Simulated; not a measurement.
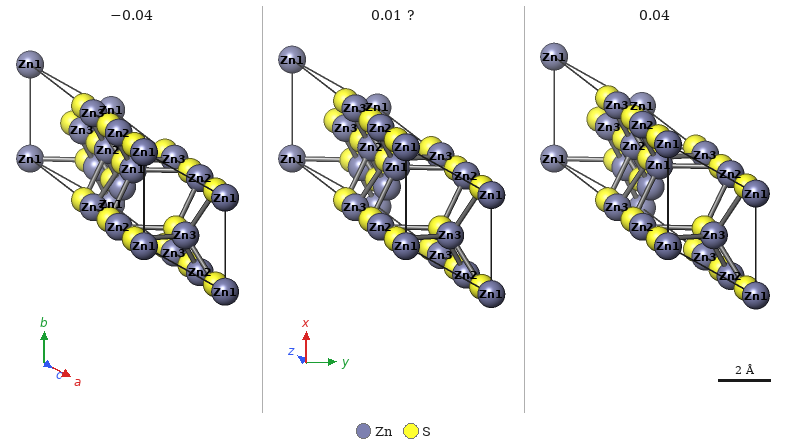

A scan of a crystal of ZnS (R3m): the cell is strained equally along x and y, with the atoms kept at their fractional coordinates. x, y and z are the Cartesian axes of the input. Style: ball-and-stick. Shown: the conventional cell (3 times the calculation's cell), along the c axis, with a slight tilt. Lengths and directions refer to the drawn axes.

Theory: DFT r2SCAN, scalar-relativistic, plane waves, PAW. Settings: plane-wave cutoff 500 eV; k-point mesh 6 × 6 × 6; occupations gaussian; smearing width 0.05 eV; no spin polarisation. Energies (free energies at the smearing named) are counted from the relaxed crystal.

| strain | ΔE (meV/atom) |
| --- | --- |
| −0.040 | 46.0 |
| −0.030 | 25.1 |
| −0.020 | 10.9 |
| 0.000 | 0.0 |
| 0.010 | ? |
| 0.030 | 20.2 |
| 0.040 | 34.8 |

> Estimate the missing energy from the other rows, and compare with the calculation.

A straight line between the two neighbours gives 6.7 meV/atom. A cubic through the four nearest rows (−0.020, 0.000, 0.030, 0.040) gives, with Lagrange weights, (−0.1000)(10.9) + (0.7500)(0.0) + (0.6000)(20.2) + (−0.2500)(34.8) = 2.3 meV/atom. The calculation gives 2.3 meV/atom, so the cubic is right to the digits shown and the straight line 4.4 meV/atom too high, as the curve bends upwards here.

The whole profile:

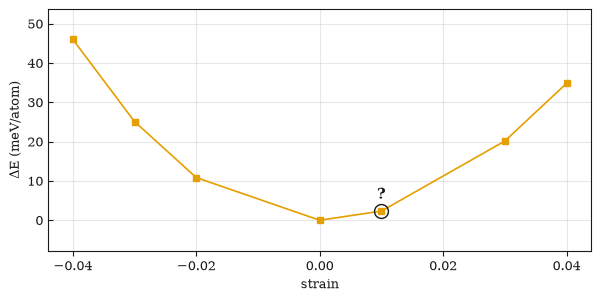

Cost: 7 of the runs behind this (r2SCAN single point; inputs of 6 atoms) needed 30 to 55 s of wall time each (median 36 s), on one thread of Arm Neoverse V1. Launch command: `dft run input.yaml --threads 1 --pin off --max-ram 2560MiB --backend cpu --events-out ev --progress --plain --runs-dir out`. The hosts were shared with other jobs. The program was a development build.
